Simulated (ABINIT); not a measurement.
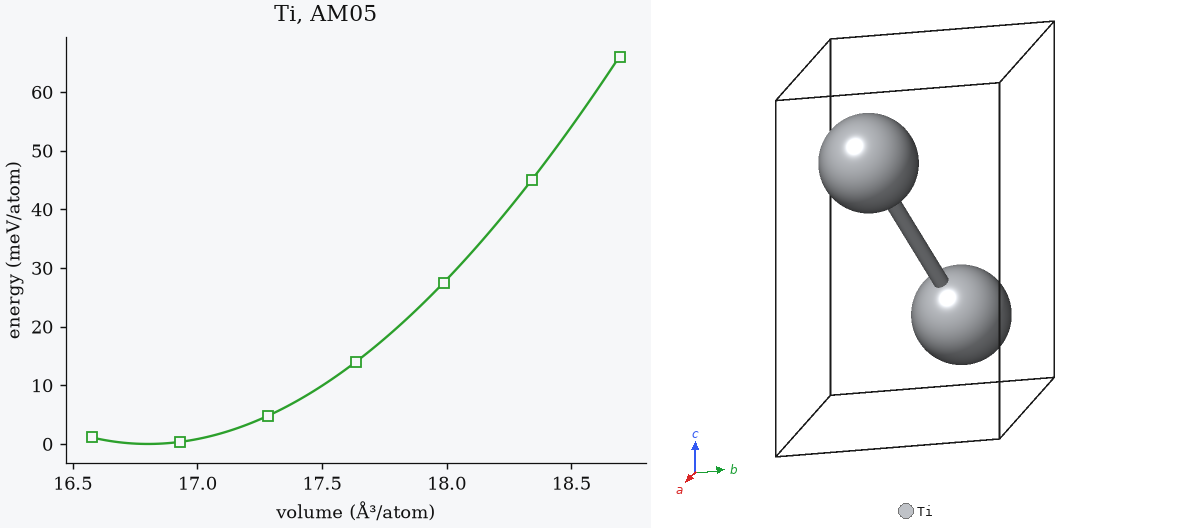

The figure shows the energy against volume for Ti, space group P6_3/mmc (No. 194). The conventional cell is drawn beside the plot.

Starting cell:
```cif
data_structure
_symmetry_space_group_name_H-M 'P 1'
_symmetry_Int_Tables_number 1
_cell_length_a 2.9500
_cell_length_b 2.9500
_cell_length_c 4.6800
_cell_angle_alpha 90.000
_cell_angle_beta 90.000
_cell_angle_gamma 120.000
_cell_volume 35.27
loop_
_atom_site_label
_atom_site_type_symbol
_atom_site_fract_x
_atom_site_fract_y
_atom_site_fract_z
_atom_site_occupancy
Ti1 Ti 0.66667 0.33333 0.75000 1
Ti2 Ti 0.33333 0.66667 0.25000 1
```

Computed with ABINIT 10.8.3: plane-wave DFT, no spin polarisation; energies at scaled volumes of the given cell, shape and fractions fixed, counted from the fit's minimum, third-order Birch-Murnaghan fit. Level: AM05.

k mesh 10×10×6; occupations Fermi–Dirac; smearing width 0.05 eV; potentials JTH PAW PBE v2.0; wave cutoff 408.2 eV; program settings ecut fine grid 816.342 eV.

From this curve and the settings, what does the calculation give for the pressure at the same points?

The pressure falls from 1.55 GPa at volume 16.58 Å³/atom to −10.36 GPa at 18.69 Å³/atom, and changes sign near 16.80 Å³/atom.

```csv
volume (Å³/atom),pressure (GPa)
16.58,1.55
16.93,-0.92
17.28,-3.17
17.64,-5.22
17.99,-7.10
18.34,-8.81
18.69,-10.36
```

Note: pressures at fixed basis lie under the slope of the energies; the atomic fractions, and in a volume scan the shape, are frozen while scaling, which makes layered, chain and framework solids too stiff.

Timing: the AM05 equation of state behind this (2 atoms in its input) took 1.9 min on one thread of Arm Neoverse V1. The command was `abinit run.abi > log 2>&1`. The host was shared with other jobs.
